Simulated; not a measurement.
## Electronic structure of FeSi$_{53}$ (cell charge −1, with a compensating background) (cell with a defect) in real space

Input

```
crystal:
  lattice:
    - [0.0, 8.14068, 8.14068]
    - [8.14068, 0.0, 8.14068]
    - [8.14068, 8.14068, 0.0]
  atoms:
    - { symbol: Fe, position: [0.25, 0.25, 0.25], spin: 5.0 }
    - { symbol: Si, position: [0.25, 0.25, 0.5833333333] }
    - { symbol: Si, position: [0.25, 0.25, 0.9166666667] }
    - { symbol: Si, position: [0.25, 0.5833333333, 0.25] }
    - { symbol: Si, position: [0.25, 0.5833333333, 0.5833333333] }
    - { symbol: Si, position: [0.25, 0.5833333333, 0.9166666667] }
    - { symbol: Si, position: [0.25, 0.9166666667, 0.25] }
    - { symbol: Si, position: [0.25, 0.9166666667, 0.5833333333] }
    - { symbol: Si, position: [0.25, 0.9166666667, 0.9166666667] }
    - { symbol: Si, position: [0.5833333333, 0.25, 0.25] }
    - { symbol: Si, position: [0.5833333333, 0.25, 0.5833333333] }
    - { symbol: Si, position: [0.5833333333, 0.25, 0.9166666667] }
    - { symbol: Si, position: [0.5833333333, 0.5833333333, 0.25] }
    - { symbol: Si, position: [0.5833333333, 0.5833333333, 0.5833333333] }
    - { symbol: Si, position: [0.5833333333, 0.5833333333, 0.9166666667] }
    - { symbol: Si, position: [0.5833333333, 0.9166666667, 0.25] }
    - { symbol: Si, position: [0.5833333333, 0.9166666667, 0.5833333333] }
    - { symbol: Si, position: [0.5833333333, 0.9166666667, 0.9166666667] }
    - { symbol: Si, position: [0.9166666667, 0.25, 0.25] }
    - { symbol: Si, position: [0.9166666667, 0.25, 0.5833333333] }
    - { symbol: Si, position: [0.9166666667, 0.25, 0.9166666667] }
    - { symbol: Si, position: [0.9166666667, 0.5833333333, 0.25] }
    - { symbol: Si, position: [0.9166666667, 0.5833333333, 0.5833333333] }
    - { symbol: Si, position: [0.9166666667, 0.5833333333, 0.9166666667] }
    - { symbol: Si, position: [0.9166666667, 0.9166666667, 0.25] }
    - { symbol: Si, position: [0.9166666667, 0.9166666667, 0.5833333333] }
    - { symbol: Si, position: [0.9166666667, 0.9166666667, 0.9166666667] }
    - { symbol: Si, position: [0.1666666667, 0.1666666667, 0.1666666667] }
    - { symbol: Si, position: [0.1666666667, 0.1666666667, 0.5] }
    - { symbol: Si, position: [0.1666666667, 0.1666666667, 0.8333333333] }
    - { symbol: Si, position: [0.1666666667, 0.5, 0.1666666667] }
    - { symbol: Si, position: [0.1666666667, 0.5, 0.5] }
    - { symbol: Si, position: [0.1666666667, 0.5, 0.8333333333] }
    - { symbol: Si, position: [0.1666666667, 0.8333333333, 0.1666666667] }
    - { symbol: Si, position: [0.1666666667, 0.8333333333, 0.5] }
    - { symbol: Si, position: [0.1666666667, 0.8333333333, 0.8333333333] }
    - { symbol: Si, position: [0.5, 0.1666666667, 0.1666666667] }
    - { symbol: Si, position: [0.5, 0.1666666667, 0.5] }
    - { symbol: Si, position: [0.5, 0.1666666667, 0.8333333333] }
    - { symbol: Si, position: [0.5, 0.5, 0.1666666667] }
    - { symbol: Si, position: [0.5, 0.5, 0.5] }
    - { symbol: Si, position: [0.5, 0.5, 0.8333333333] }
    - { symbol: Si, position: [0.5, 0.8333333333, 0.1666666667] }
    - { symbol: Si, position: [0.5, 0.8333333333, 0.5] }
    - { symbol: Si, position: [0.5, 0.8333333333, 0.8333333333] }
    - { symbol: Si, position: [0.8333333333, 0.1666666667, 0.1666666667] }
    - { symbol: Si, position: [0.8333333333, 0.1666666667, 0.5] }
    - { symbol: Si, position: [0.8333333333, 0.1666666667, 0.8333333333] }
    - { symbol: Si, position: [0.8333333333, 0.5, 0.1666666667] }
    - { symbol: Si, position: [0.8333333333, 0.5, 0.5] }
    - { symbol: Si, position: [0.8333333333, 0.5, 0.8333333333] }
    - { symbol: Si, position: [0.8333333333, 0.8333333333, 0.1666666667] }
    - { symbol: Si, position: [0.8333333333, 0.8333333333, 0.5] }
    - { symbol: Si, position: [0.8333333333, 0.8333333333, 0.8333333333] }
magnetization:
  spin_polarized: true
total_charge: -1
kpoints:
  mp_grid: { grid: [2, 2, 2] }
scf:
  occupations: { method: fermi_dirac, width: 0.01 }
hamiltonian:
  xc: pbe
  pseudopotentials: { kind: paw }
output:
  forces: true
  stress: true
  populations: true
  efg: { quadrupole_moments_barn: { Fe: 0.16 }, contact_densities: true }
  write_density: true
  write_potential: true
  elf: true
  volumetric_format: npy
```

Command:

```sh
dft run input.yaml --threads 4 --pin off --max-ram 8192MiB --backend cpu --events-out ev --progress --plain --runs-dir out
```

Not relaxed (largest force 1.1 eV/Å); spin-polarised.

Computed with DFT, PBE, plane-wave PAW, default files, scalar-relativistic.

The density is the valence pseudo-density of a PAW calculation; it isn't the true density close to the nuclei.

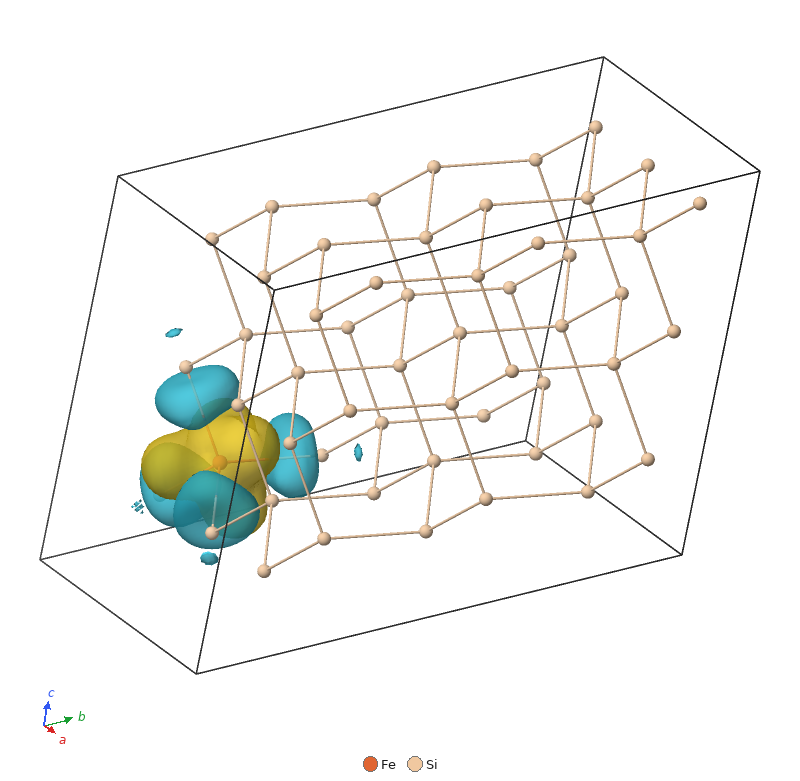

Figure 1. Isosurfaces of the spin density (up minus down) at +0.008 (yellow) and −0.008 e/Å³ (cyan), seen slightly off an axis. Sticks mark near contacts.

Q: Describe the spin distribution.

A: The largest spin moments sit on Fe: +1.1 μB in one cell of 54 atoms: a single local moment. The cell of the calculation (54 atoms) carries 0.8 μB of net spin moment.

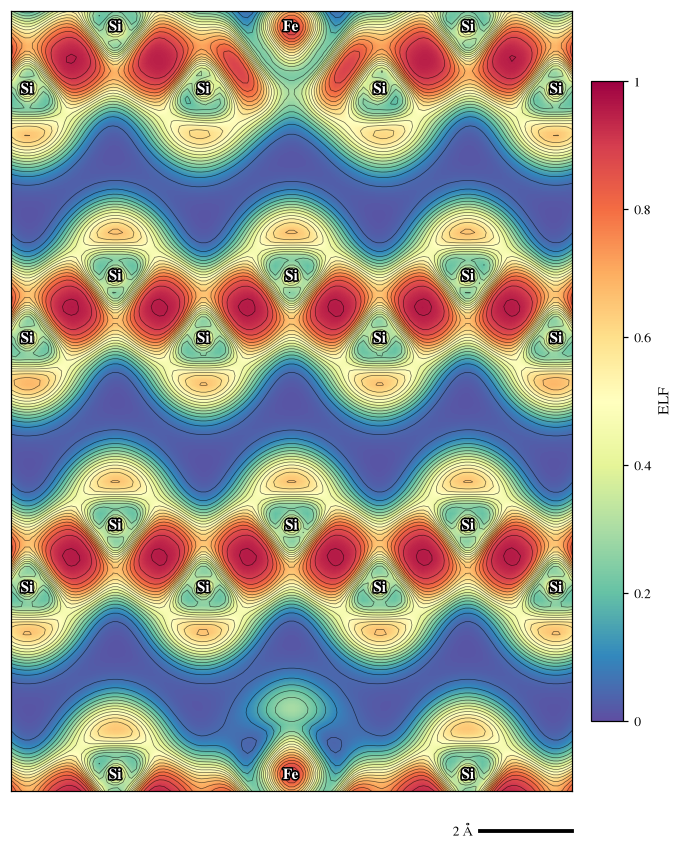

Figure 2. Electron localisation function on the (011̄) plane of the calculation cell.

Q: Read the bonding off the picture.

A:
- Atoms in the plane: Fe and Si.
- Si–Si (2.35 Å): the ELF peaks at about 0.95 between the atoms, as expected for a covalent bond.
- Fe–Si (2.35 Å): the ELF peaks at about 0.90 in the valence shell of Si, 0.9 Å from its nucleus, and is about 0.70 at the midpoint.
- The features right at Fe lie inside the PAW spheres, where the map follows smoothed inner orbitals and isn't to be read closely.

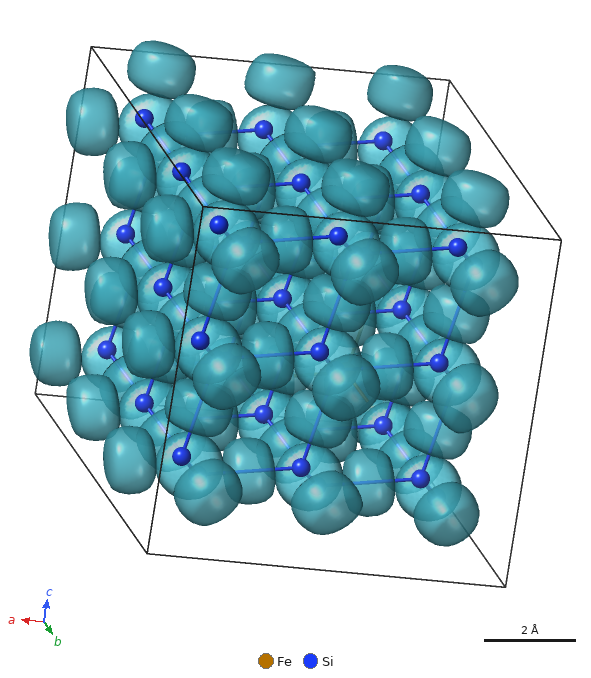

Figure 3. Isosurface of the electron localisation function at 0.75 (cyan), seen at an oblique angle. Only the valence region is drawn (cores and ρ < 0.01 e/Å³ removed). Sticks mark near contacts.

Q: Describe the localisation domains.

A: The ELF exceeds this value in 104 regions between bonded Si–Si atoms (shared pairs) and four lobes of the valence shell of Si pointing towards Fe (polar bonds), counted in one cell of 54 atoms. Regions shared between cells count once.

Timing: a run of the calculation behind this (54 atoms in its input) took 44 s (wall time) on 4 threads of Arm Neoverse V2, with a peak memory of 4.1 GiB. The host was shared with other jobs. The program was a development build.
